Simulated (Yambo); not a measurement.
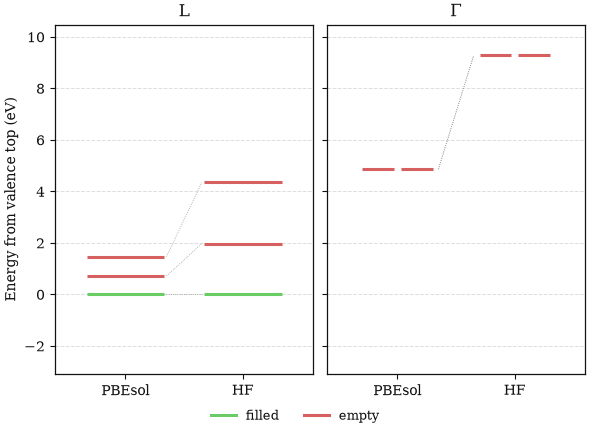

Levels at L and Γ in PBEsol and in HF, each set counted from its own valence top. Only the states that were corrected are drawn, so degenerate partners can be missing.

System: rocksalt SnS, space group Fm-3m, 2 atoms in the primitive cell; cubic a = 5.800 Å. Starting point: PBEsol, PseudoDojo 0.4 SR PBEsol stringent, no spin polarisation, no spin-orbit coupling, 4×4×4 k mesh, 1388 eV cutoff, fixed occupations (Yambo 5.3.0). Many-body step: HF with cutoff of exchange and Vxc 102 Ry.

### What does HF do to the gap?

Over the k points that were corrected, the smallest gap goes from 0.72 eV in PBEsol (direct at L) to 1.98 eV in HF (direct at L), a change of +1.26 eV (+176 %).

### Is the correction a rigid shift of the empty levels?

Counted from the valence top, the lowest empty level moves by +1.26 eV at L and +4.42 eV at Γ: a spread of 3.16 eV on a mean of 2.84 eV, so one scissor shift doesn't describe this level. Only two empty levels a point were corrected, so a higher one could drop under them. The top filled level also moves against the valence top, by −3.69 eV at Γ.

| k point | PBEsol direct gap (eV) | HF direct gap (eV) |
| --- | --- | --- |
| L | 0.72 | 1.98 |
| Γ | 7.37 | 15.48 |

Hartree-Fock has no screening and overstates gaps by far. The k mesh is coarse (spacing up to 0.47 Å⁻¹), so the values aren't converged. Spin-orbit coupling is left out, which matters for Sn. The usual form of SnS is layered orthorhombic.

The Yambo run behind this (2 atoms in its input) needed 5.8 s (wall time) on one thread of Intel Xeon Platinum 8488C (Sapphire Rapids). The host was shared with other jobs. The ground-state run before it isn't counted.
